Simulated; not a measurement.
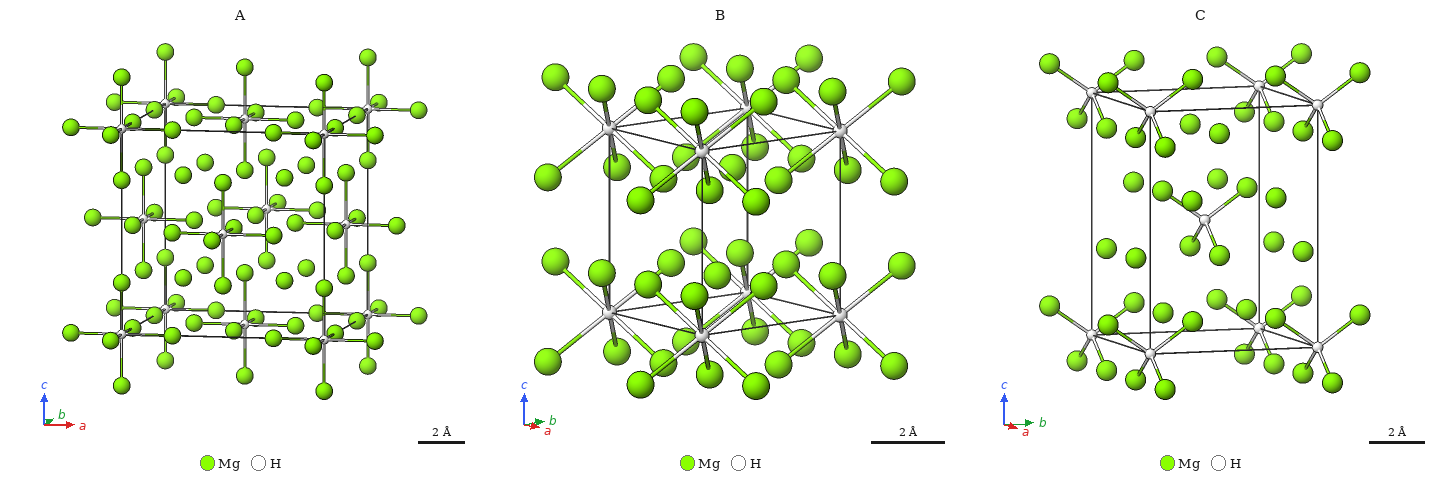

Three structures of Mg8H, each relaxed to rest (conventional cells in solid outline, small ones repeated, each panel with its own scale). Method: DFT PBE, scalar-relativistic, plane waves, PAW, without spin polarisation.

### Give the type and space group of each panel.

A: 36 atoms a cell on a face-centred cubic lattice, Fm-3m; B: 9 atoms a cell on a primitive hexagonal lattice, P-3m1; C: 18 atoms a cell on a body-centred tetragonal lattice, I-4m2.

### Rank them by energy, lowest first.

C, then B (+11 meV/atom) and A (+32 meV/atom), energies at zero smearing.

### Collect the results in a table.

| panel | structure | E − E(lowest) (meV/atom) | volume (Å³/atom) | gap (eV) |
| --- | --- | --- | --- | --- |
| C | I-4m2 | 0 | 20.9 | metal |
| B | P-3m1 | 11 | 20.4 | metal |
| A | Fm-3m | 32 | 20.6 | metal |

Some of these may be structure types tried for this composition rather than known phases, and the most stable form need not be among them. Gaps are taken on the k-mesh, the band path or extra points of each run.

Timing: 3 timed runs behind this (PBE cell relaxation; inputs of 9 atoms) needed 12 s to 2.5 min of wall time each, on 2 threads of Arm Neoverse V1 or Arm Neoverse V2. Launch command: `dft run input.yaml --threads 2 --pin off --max-ram 5120MiB --backend cpu --events-out ev --progress --plain --runs-dir out`. The hosts were shared, and the program was a development build.
